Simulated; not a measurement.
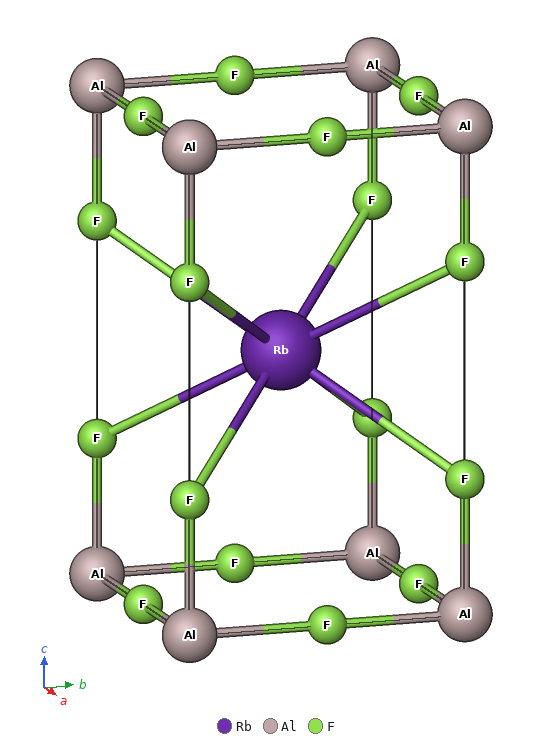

View slightly off an axis, drawn as a ball-and-stick model. Thin lines show the conventional unit cell, with boundary atoms drawn in all their periodic places. Cell: a = 3.68 Å, b = 3.68 Å, c = 6.35 Å, α = 90.00°, β = 90.00°, γ = 90.00°.

Shown is a structure as deposited in the Crystallography Open Database, scaled to 102.0 % of the listed volume, as it stood before any relaxation. The program was used for an electronic-structure calculation on it.

Q: Notes on the structure:

A: The formula is RbAlF4. Its lattice is primitive tetragonal, its space group P4/mmm (No. 123). Cell content 1 Rb, 1 Al, 4 F; Z = 1. Rb bonds to eight F in a distorted cubic arrangement at about 3.0 Å. The Al atoms are each bonded to six F in an octahedral arrangement at about 1.8 Å. F takes two kinds of site: 2f with two Al in a linear arrangement at about 1.8 Å; 2g with four Rb and one Al (about 3.0 Å to Rb, 1.8 Å to Al). With all bonds counted the structure is a three-dimensional framework. Leaving out the bonds to Rb, what remains is AlF4 layers parallel to (001).

Setup: unnamed code, DFT, PAW plane waves, r2SCAN; E_cut = 500 eV, k-grid 7×7×4, Fermi-Dirac smearing of 0.1 eV, no spin polarisation.

Q: Metal or not?

A: An insulator at this level, with a gap of 7.94 eV on the k-mesh.

Q: How charged are the atoms, by the Bader scheme?

A: Rb +0.92 e; Al +2.65 e; F -0.89 e.

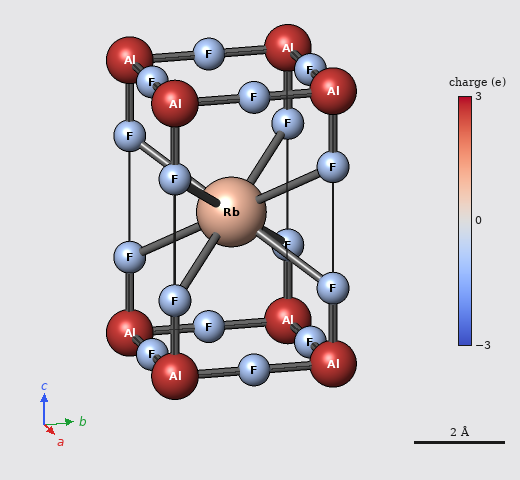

The atoms coloured by those charges. The run's cell of 6 atoms is drawn.

Q: Does this geometry sit at a stationary point of the energy?

A: No. The largest force is 0.17 eV/Å, on F. The pressure is -1.2 GPa, so the cell would contract.

Timing: the run behind this (6 atoms in its input) took 44 s of wall time on one thread (processor not recorded). The program was a development build.
